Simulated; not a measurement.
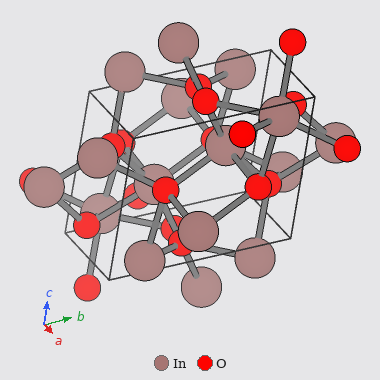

The system is In₂O₃ (R-3c, No. 167; 10 atoms in the cell); the picture shows the reference structure. 
- The energy is mapped over the lattice constants a and c of the conventional cell.
- The first coordinate is: lattice constant a (and b); the second: lattice constant c.
- Nothing is relaxed (fractional coordinates fixed).
- The grid has 7 × 7 points.
- Points are written as (first, second).
- Energies: meV/atom, counted from the lowest grid point.
- The band gap closes in part of the range.
- Level of theory: DFT PBE, scalar-relativistic, plane waves, PAW. Settings: cutoff 520 eV, k-mesh 6×6×6, gaussian smearing 0.05 eV, no spin polarisation.

Its coordinates:

```
CELL_PARAMETERS angstrom
2.78755 1.60939 4.91843
-2.78755 1.60939 4.91843
0.00000 -3.21878 4.91843
ATOMIC_POSITIONS crystal
In 0.35720 0.35720 0.35720
In 0.14280 0.14280 0.14280
In 0.64280 0.64280 0.64280
In 0.85720 0.85720 0.85720
O 0.54651 0.95349 0.25000
O 0.25000 0.54651 0.95349
O 0.95349 0.25000 0.54651
O 0.45349 0.04651 0.75000
O 0.75000 0.45349 0.04651
O 0.04651 0.75000 0.45349
```

Range: lattice constant a (and b) from 5.296 to 5.854 Å; lattice constant c from 14.018 to 15.493 Å.

What will the energy surface look like?

The lowest grid point is at (5.575 Å, 14.755 Å). No other kind of well shows on this grid. The highest grid point, (5.296 Å, 14.018 Å), lies 174 meV/atom above the lowest. Round the minimum the valley is somewhat tilted: raising lattice constant a (and b) shifts the best value of lattice constant c downwards (coupling k₁₂/√(k₁₁k₂₂) about 0.4).

| lattice constant c ↓, lattice constant a (and b) → | 5.296 | 5.389 | 5.482 | 5.575 | 5.668 | 5.761 | 5.854 |
| --- | --- | --- | --- | --- | --- | --- | --- |
| 15.493 | 73 | 35 | 19 | 22 | 41 | 74 | 119 |
| 15.247 | 74 | 31 | 11 | 10 | 26 | 56 | 99 |
| 15.001 | 81 | 33 | 8 | 3 | 15 | 42 | 83 |
| 14.755 | 94 | 40 | 9 | 0 | 9 | 33 | 71 |
| 14.509 | 113 | 53 | 17 | 3 | 7 | 28 | 63 |
| 14.263 | 140 | 72 | 31 | 11 | 11 | 28 | 60 |
| 14.018 | 174 | 99 | 51 | 26 | 21 | 34 | 62 |

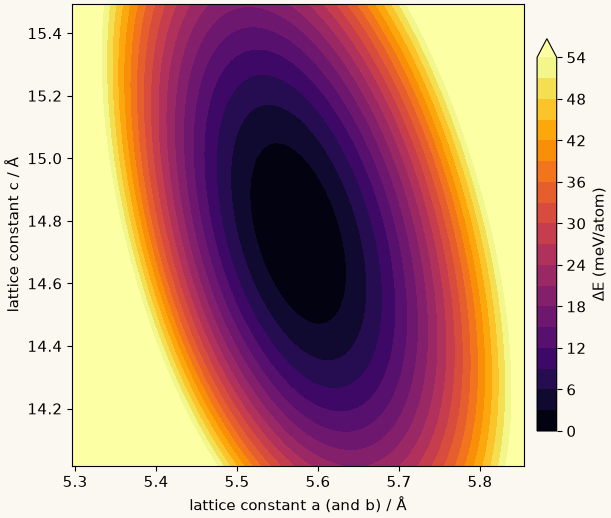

The picture shows filled contours, one colour for all values above the top of the scale. Between grid points the surface is interpolated.

Each point was launched as `dft run input.yaml --threads 2 --pin off --max-ram 4096MiB --backend cpu --events-out ev --progress --plain --runs-dir out`. The whole map (49 points run) took 7.1 min on 2 threads of Intel(R) Xeon(R) Platinum 8375C CPU @ 2.90GHz (Ice Lake), with other jobs on the host.
